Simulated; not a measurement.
Ta$_{27}$N$_{26}$: geometry relaxation (part 3 of 3)

The same run, continued: Ta$_{27}$N$_{26}$ (defect cell, 53 atoms in the cell); DFT PBE, scalar-relativistic, plane waves, PAW, spin-polarised; cutoff 420 eV, 3×3×2 k-mesh, Gaussian smearing of 0.05 eV, collinear spins. The structure derives from an entry of the Crystallography Open Database.

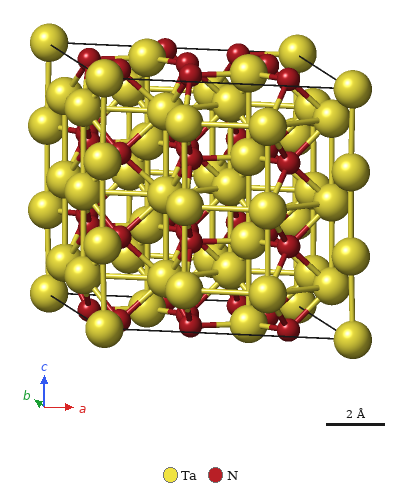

The geometry at step 4 of the log (ball-and-stick view of the cell of the calculation, seen slightly off an axis).

## What the program printed, continued
```
  atom  48  N      0.00056632    -0.00321764    -0.00038972
  atom  49  N     -0.00354798     0.00075156    -0.00020024
  atom  50  N     -0.00258953     0.00172243     0.00012218
  atom  51  N     -0.00153074     0.00434593     0.00080289
  atom  52  N      0.00019366     0.00172099     0.00279145
  atom  53  N      0.00199651     0.00162231    -0.00221082
  max |Σ_I F_I| component: 8.74e-5 eV/Å
--- Relaxed structure (4 steps of the walk, 4 accepted, 0 SCFs on fresh bases) ---
  F+E_penalty+E_count = -278214.54641896 eV   max|allowed force component| = 1.615e-2 eV/Å
  atoms:
    - { symbol: Ta, position: [0.3323793037423494, 0.33268438880374024, 0.16609387932101097] }
    - { symbol: Ta, position: [0.33271504508222766, 0.3339081421940981, 0.49981124798605964] }
    - { symbol: Ta, position: [0.33237387656412676, 0.3326741527953604, 0.8335214230251943] }
    - { symbol: Ta, position: [0.6676544488054735, 0.0006321357180166798, 0.1658452590086512] }
    - { symbol: Ta, position: [0.6678191895344114, 0.00017845604258576175, 0.49980687402112295] }
    - { symbol: Ta, position: [0.6676509521739264, 0.0006217279436584455, 0.8337631271360715] }
    - { symbol: Ta, position: [-7.303017393295308e-5, 0.6684671513972809, 0.16720754403245938] }
    - { symbol: Ta, position: [0.0002815770867459766, 0.6661070481844555, 0.499797575173148] }
    - { symbol: Ta, position: [-0.0001234114401628683, 0.6684139638241264, 0.8323628948514795] }
    - { symbol: Ta, position: [0.3317885015149342, 1.0002933404368088, 0.16727169300420458] }
    - { symbol: Ta, position: [0.3340727004328006, 0.9998942732367051, 0.4998123599408] }
    - { symbol: Ta, position: [0.33175502261620365, 1.0002594353631644, 0.8323804166200429] }
    - { symbol: Ta, position: [0.6674937055760555, 0.6677990901051309, 0.1660847456471219] }
    - { symbol: Ta, position: [0.6662720911418579, 0.6674653029416332, 0.499795425631947] }
    - { symbol: Ta, position: [0.6674807303254959, 0.6677921528140369, 0.8335088752160258] }
    - { symbol: Ta, position: [-0.0004321344734655175, 0.3325677620059497, 0.16584742095633376] }
    - { symbol: Ta, position: [1.152885865945974e-5, 0.3323811351871634, 0.4998048838456679] }
    - { symbol: Ta, position: [-0.0004263665821899465, 0.33256403800331813, 0.8337584627770371] }
    - { symbol: Ta, position: [0.008415926473797632, -0.008272547313338917, -0.00019638718838123673] }
    - { symbol: Ta, position: [0.0020304562367122947, -0.001824470056117859, 0.33175086901708867] }
    - { symbol: Ta, position: [0.0020253983902198507, -0.0018427060520548016, 0.6678654528369086] }
    - { symbol: Ta, position: [0.3308611242524672, 0.6693239977218102, -0.00019984890595014292] }
    - { symbol: Ta, position: [0.33248780652738263, 0.6676990670830194, 0.3324867894512834] }
    - { symbol: Ta, position: [0.3324885326131768, 0.6677011776982393, 0.6671176806475431] }
    - { symbol: Ta, position: [0.6654168995919392, 0.33473084341454756, -0.00018754700174485427] }
    - { symbol: Ta, position: [0.6660167210923659, 0.3341677946397613, 0.3329432048096484] }
    - { symbol: Ta, position: [0.6660174453562823, 0.3341611853645833, 0.666664785627377] }
    - { symbol: N, position: [0.13300624710517284, 0.8671948223371401, 0.3372986347619106] }
    - { symbol: N, position: [0.1330022923847825, 0.8671737320379502, 0.662309860742443] }
    - { symbol: N, position: [0.46360922380432334, 0.5365493546759871, -0.0001965584133330259] }
    - { symbol: N, position: [0.4635176998744311, 0.5366743264556023, 0.332727387769912] }
    - { symbol: N, position: [0.4635164297749246, 0.5366662746466204, 0.6668885261966164] }
    - { symbol: N, position: [0.7965218431928317, 0.20368295565920913, -0.00019430828613057228] }
    - { symbol: N, position: [0.7973883621731681, 0.2028241931537192, 0.33306168842640976] }
    - { symbol: N, position: [0.7973886787654227, 0.20281056184053597, 0.6665461501239742] }
    - { symbol: N, position: [0.40136519861323766, 0.19999498712893177, -0.00018689034069850703] }
    - { symbol: N, position: [0.404351420971497, 0.20308627651336994, 0.3339678700115069] }
    - { symbol: N, position: [0.4043502509108593, 0.2030660434300877, 0.6656679278117886] }
    - { symbol: N, position: [0.7439971640284463, 0.8729297685205682, -0.00019232790462393287] }
    - { symbol: N, position: [0.7395413719151955, 0.8698063157716853, 0.3327413925876582] }
    - { symbol: N, position: [0.7395314589412979, 0.8698028180733824, 0.6668661528484493] }
    - { symbol: N, position: [0.06870903045498367, 0.5373933786037257, -0.0002016680546531948] }
    - { symbol: N, position: [0.07045833833150114, 0.5342507810166085, 0.3332876396044915] }
    - { symbol: N, position: [0.0704661662999333, 0.5342372854370739, 0.666304700980959] }
    - { symbol: N, position: [0.1272616379101483, 0.25619682243226105, -0.00019336009945935035] }
    - { symbol: N, position: [0.13038019892434438, 0.2606591258852704, 0.33273086746665576] }
    - { symbol: N, position: [0.13037770875544577, 0.26064757552147144, 0.6668775698556151] }
    - { symbol: N, position: [0.4628117149946418, 0.9314703749772424, -0.00018584627063143543] }
    - { symbol: N, position: [0.4659666608885655, 0.9297370688990338, 0.333301767665963] }
    - { symbol: N, position: [0.4659504147036856, 0.929735065284835, 0.6663210434757099] }
    - { symbol: N, position: [0.8001319705520635, 0.598763451862034, -0.00020654234714880752] }
    - { symbol: N, position: [0.7971266933490108, 0.5958392115655392, 0.3339169354789879] }
    - { symbol: N, position: [0.7971036011602279, 0.5958347903724359, 0.6656612163194768] }
--- Löwdin populations: 53 sites ---
  site symbol       q [e]    m [muB]
     0     Ta     12.1379     0.0000
     1     Ta     12.1386     0.0000
     2     Ta     12.1379     0.0000
     3     Ta     12.1430     0.0000
     4     Ta     12.1371     0.0000
     5     Ta     12.1430     0.0000
     6     Ta     12.2973     0.0001
     7     Ta     12.1269     0.0000
     8     Ta     12.2974     0.0001
     9     Ta     12.2973     0.0001
    10     Ta     12.1269     0.0000
    11     Ta     12.2972     0.0001
    12     Ta     12.1379     0.0000
    13     Ta     12.1386     0.0000
    14     Ta     12.1379     0.0000
    15     Ta     12.1429     0.0000
    16     Ta     12.1372     0.0000
    17     Ta     12.1429     0.0000
    18     Ta     12.5006     0.0001
    19     Ta     12.3899    -0.0000
    20     Ta     12.3900    -0.0000
    21     Ta     12.4053     0.0000
    22     Ta     12.3758     0.0000
    23     Ta     12.3758     0.0000
    24     Ta     12.3869     0.0000
    25     Ta     12.3809     0.0000
    26     Ta     12.3809     0.0000
    27      N      5.6702    -0.0000
    28      N      5.6702    -0.0000
    29      N      5.6973     0.0000
    30      N      5.6884     0.0000
    31      N      5.6884     0.0000
    32      N      5.6832     0.0000
    33      N      5.6841     0.0000
    34      N      5.6842     0.0000
    35      N      5.6739     0.0000
    36      N      5.6819     0.0000
    37      N      5.6819     0.0000
    38      N      5.6785     0.0000
    39      N      5.6839     0.0000
    40      N      5.6838     0.0000
    41      N      5.6757     0.0000
    42      N      5.6856     0.0000
    43      N      5.6855     0.0000
    44      N      5.6786     0.0000
    45      N      5.6838     0.0000
    46      N      5.6838     0.0000
    47      N      5.6757     0.0000
    48      N      5.6855     0.0000
    49      N      5.6855     0.0000
    50      N      5.6739     0.0000
    51      N      5.6819     0.0000
    52      N      5.6819     0.0000
  spilling = 0.005340 (of n_electrons = 481.000000)
settings of this run that can trade accuracy for cost: output.eigenvalues: false. Do not mix this run's numbers with those of runs without the same settings; the input reference describes each key
```

## Trajectory as extended XYZ (Å, eV, eV/Å), 2 of the 4 frames kept, from step=1 to step=4
```
53
Lattice="7.7940 4.4999 0.0000 -7.7940 4.4999 0.0000 0.0000 0.0000 8.7330" Properties=species:S:1:pos:R:3:forces:R:3 step=1 energy=-278214.06447
Ta    0.0000    2.9999    1.4555   -0.0147   0.0170   0.1148
Ta    0.0000    2.9999    4.3665    0.0128  -0.0102  -0.0042
Ta    0.0000    2.9999    7.2775    0.1521  -0.0912   0.0407
Ta    5.1960    2.9999    1.4555    0.0091  -0.0066  -0.2231
Ta    5.1960    2.9999    4.3665   -0.0101  -0.1176  -0.0237
Ta    5.1960    2.9999    7.2775    0.3026   0.0974   0.0772
Ta   -5.2036    2.9854    1.4576   -0.0676   0.5723  -0.1289
Ta   -5.1960    2.9999    4.3665   -0.2133   0.3907  -0.3009
Ta   -5.2027    2.9688    7.2717    0.3536   0.8483  -0.0181
Ta   -5.2022    6.0111    1.4188   -0.2230  -0.2026   0.7568
Ta   -5.1960    5.9998    4.3665   -0.2466  -0.2668  -0.0432
Ta   -5.1550    6.0302    7.2657   -1.4762  -0.7537  -0.1244
Ta    0.0000    5.9998    1.4555    0.3679   0.0944  -0.2901
Ta    0.0000    5.9998    4.3665    0.0115  -0.0181   0.0080
Ta    0.0000    5.9998    7.2775    0.1331   0.0304   0.0172
Ta   -2.5980    1.5000    1.4555    0.1268  -0.0394  -0.0562
Ta   -2.5980    1.5000    4.3665    0.0090   0.1360   0.0067
Ta   -2.5980    1.5000    7.2775    0.1290  -0.0020   0.1466
Ta    0.0060    0.0123    0.0000    1.0278  -0.3612   0.0031
Ta    0.0000    0.0000    2.9110    0.1040   0.1962  -0.4638
Ta    0.0000    0.0000    5.8220    0.1514  -0.1100   0.4402
Ta   -2.6268    4.5366    0.0282    0.1470  -1.4334  -0.5113
Ta   -2.5980    4.4999    2.9110   -0.2127   0.1201  -0.0071
Ta   -2.5980    4.4999    5.8220   -0.1396  -0.0332   0.1309
Ta    2.5980    4.4999    0.0000    0.0761  -0.2341  -0.0164
Ta    2.5980    4.4999    2.9110   -0.1577  -0.0162  -0.0249
Ta    2.5980    4.4999    5.8220   -0.1290  -0.0433  -0.0516
N    -5.7744    4.5784    2.8893    0.6603  -1.3931   0.6090
N    -5.7723    4.4465    5.8245    0.7260   1.0480  -0.3892
N    -0.5568    4.4999    0.0000   -0.0718   0.1721   0.0525
N    -0.5568    4.4999    2.9110    0.0013   0.0237   0.0221
N    -0.5568    4.4999    5.8220   -0.0382   0.0217   0.0092
N     4.6393    4.4999    0.0000   -0.0475  -0.0976   0.0291
N     4.6393    4.4999    2.9110    0.0406  -0.0075   0.0150
N     4.6393    4.4999    5.8220    0.0342   0.0058  -0.0285
N     1.5541    2.7378    0.0186    0.4096  -0.3711  -0.5239
N     1.5774    2.7321    2.9110   -0.0117   0.1754   0.0207
N     1.5774    2.7321    5.8220   -0.0278   0.0266  -0.1411
N    -1.0206    7.2320    0.0000   -0.0184   0.3036   0.0329
N    -1.0206    7.2320    2.9110   -0.0207  -0.1261   0.0228
N    -1.0206    7.2320    5.8220   -0.0642  -0.0418  -0.0533
N    -3.6120    2.7163    0.0096   -0.4574   0.4827  -0.1001
N    -3.6186    2.7321    2.9110   -0.0510  -0.0790   0.1213
N    -3.6186    2.7321    5.8220    0.0917  -0.1735  -0.1375
N    -1.0206    1.7678    0.0000   -0.1580  -0.1356  -0.0091
N    -1.0206    1.7678    2.9110   -0.0609   0.0397   0.0609
N    -1.0206    1.7678    5.8220   -0.0288   0.1082  -0.0476
N    -3.6455    6.2464   -0.0238    0.0142   1.0607   0.4213
N    -3.6186    6.2676    2.9110    0.0115   0.1380   0.0419
N    -3.6186    6.2676    5.8220    0.2143   0.1125  -0.2907
N     1.6381    6.2730   -0.0516   -1.2188   0.1139   0.8953
N     1.5774    6.2676    2.9110   -0.0516   0.0444   0.1257
N     1.5774    6.2676    5.8220   -0.0999  -0.2151  -0.2128
53
Lattice="7.7940 4.4999 0.0000 -7.7940 4.4999 0.0000 0.0000 0.0000 8.7330" Properties=species:S:1:pos:R:3:forces:R:3 step=4 energy=-278214.54642
Ta   -0.0024    2.9927    1.4505   -0.0011   0.0011  -0.0024
Ta   -0.0093    2.9997    4.3649   -0.0007   0.0025  -0.0002
Ta   -0.0023    2.9926    7.2791   -0.0008   0.0016   0.0029
Ta    5.1988    3.0072    1.4483   -0.0011  -0.0011   0.0007
Ta    5.2036    3.0059    4.3648   -0.0035   0.0001  -0.0005
Ta    5.1988    3.0071    7.2813   -0.0027  -0.0006   0.0006
Ta   -5.2106    3.0077    1.4602   -0.0004  -0.0005   0.0051
Ta   -5.1894    2.9987    4.3647   -0.0002  -0.0011  -0.0004
Ta   -5.2106    3.0072    7.2690    0.0006   0.0027  -0.0038
Ta   -5.2103    5.9942    1.4608   -0.0006  -0.0020  -0.0007
Ta   -5.1894    6.0027    4.3649    0.0001   0.0024   0.0001
Ta   -5.2103    5.9939    7.2692   -0.0009  -0.0013  -0.0020
Ta   -0.0024    6.0086    1.4504   -0.0010  -0.0013  -0.0023
Ta   -0.0093    6.0016    4.3647    0.0005  -0.0020   0.0007
Ta   -0.0024    6.0086    7.2790   -0.0006  -0.0006   0.0038
Ta   -2.5954    1.4946    1.4483   -0.0001   0.0003  -0.0010
Ta   -2.5905    1.4957    4.3648   -0.0025   0.0001  -0.0007
Ta   -2.5953    1.4946    7.2812   -0.0003  -0.0011   0.0012
Ta    0.1301    0.0006   -0.0017    0.0022   0.0033   0.0003
Ta    0.0300    0.0009    2.8972    0.0030  -0.0013   0.0155
Ta    0.0301    0.0008    5.8325    0.0019  -0.0002  -0.0162
Ta   -2.6380    4.5007   -0.0017    0.0037   0.0001   0.0006
Ta   -2.6126    4.5007    2.9036    0.0009   0.0008  -0.0008
Ta   -2.6126    4.5007    5.8259    0.0023   0.0006   0.0013
Ta    2.5774    4.5005   -0.0016   -0.0014   0.0001  -0.0013
Ta    2.5864    4.5007    2.9076    0.0011   0.0011   0.0007
Ta    2.5865    4.5007    5.8220    0.0008   0.0006  -0.0003
N    -5.7223    4.5008    2.9456    0.0032   0.0003  -0.0062
N    -5.7221    4.5007    5.7840    0.0017  -0.0003   0.0072
N    -0.5685    4.5006   -0.0017   -0.0036   0.0012  -0.0001
N    -0.5702    4.5007    2.9057    0.0015  -0.0006  -0.0008
N    -0.5701    4.5007    5.8239    0.0002  -0.0008  -0.0008
N     4.6206    4.5008   -0.0017    0.0020  -0.0004  -0.0004
N     4.6340    4.5008    2.9086    0.0017  -0.0012   0.0014
N     4.6341    4.5008    5.8209    0.0003  -0.0005  -0.0009
N     1.5695    2.7060   -0.0016   -0.0009  -0.0017  -0.0003
N     1.5687    2.7334    2.9165    0.0020  -0.0033   0.0006
N     1.5688    2.7333    5.8133    0.0010  -0.0031  -0.0009
N    -1.0049    7.2760   -0.0017    0.0002  -0.0038  -0.0007
N    -1.0153    7.2419    2.9058    0.0003  -0.0008  -0.0023
N    -1.0153    7.2418    5.8237    0.0014  -0.0009   0.0018
N    -3.6529    2.7274   -0.0018    0.0012   0.0039  -0.0003
N    -3.6148    2.7211    2.9106   -0.0032  -0.0012  -0.0005
N    -3.6146    2.7211    5.8188   -0.0048  -0.0021   0.0010
N    -1.0049    1.7255   -0.0017    0.0002   0.0009  -0.0001
N    -1.0154    1.7596    2.9057    0.0005   0.0017  -0.0006
N    -1.0153    1.7596    5.8238    0.0007   0.0013   0.0010
N    -3.6527    6.2741   -0.0016    0.0006  -0.0032  -0.0004
N    -3.6146    6.2805    2.9107   -0.0035   0.0008  -0.0002
N    -3.6147    6.2804    5.8190   -0.0026   0.0017   0.0001
N     1.5695    6.2948   -0.0018   -0.0015   0.0043   0.0008
N     1.5688    6.2682    2.9161    0.0002   0.0017   0.0028
N     1.5687    6.2680    5.8132    0.0020   0.0016  -0.0022
```

## Results in brief

```csv
quantity,value
outcome,converged
electrons treated,481
free energy,−278214.5464 eV
Fermi energy,19.442 eV
net moment of the cell,0.00 μB
integrated absolute moment,0.00 μB
final volume,612.57 Å³
largest force (length of the vector) at the end,0.016 eV/Å
hardware,"8 threads of Arm Neoverse V2, 24 GiB of memory available, shared host"
wall time,6 min (CPU time 46 min)
peak memory,7.2 GiB
```

## Remarks

The program warns: starting moments were lost or changed. Spin–orbit coupling is left out, which matters for Ta.
